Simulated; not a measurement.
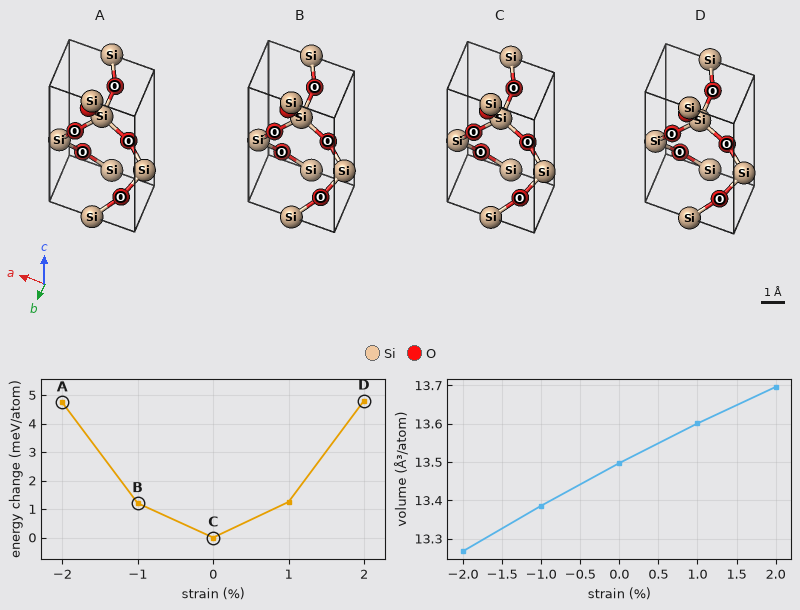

Members of a series of calculations on crystalline SiO2 (set up in P6_422), marked on the first curve. A ball-and-stick model of the cell of the calculation, seen from a free direction.

These are results of an electronic-structure code, DFT LDA, scalar-relativistic, plane waves, PAW, not measurements. (plane-wave cutoff 420 eV; k-point mesh 6 × 6 × 4; occupations gaussian; smearing width 0.02 eV; no spin polarisation)

Which kind of strain is it, and how does the structure respond?

Answer. Biaxial strain in the a–b plane, c and atoms relaxed. A (strain −2.0 %): energy change 4.7 meV/atom, volume 13.27 Å³ per atom. B (strain −1.0 %): energy change 1.2 meV/atom, volume 13.39 Å³ per atom. C (strain 0.0 %): energy change 0.0 meV/atom, volume 13.50 Å³ per atom. D (strain 2.0 %): energy change 4.8 meV/atom, volume 13.70 Å³ per atom. The rest compares A with D. The drawn cell changes as follows: a = b 4.938 → 5.139 Å (+4.1 %), c 5.655 → 5.388 Å (−4.7 %); the volume changes by +3.2 %. Among the bonded contacts that change: O–Si 1.599 → 1.608 Å.

Wall time of the runs with 9 atoms in the input, where recorded: LDA single point, 2.7 s on 2 threads of virtual AMD Turin (Zen 5); LDA cell relaxation (4 runs), 55 to 70 s each on 2 threads of Intel Xeon at 2.5 GHz (Skylake/Cascade Lake). Each time covers all that its run computed. The hosts were shared with other jobs. The program was a development build.
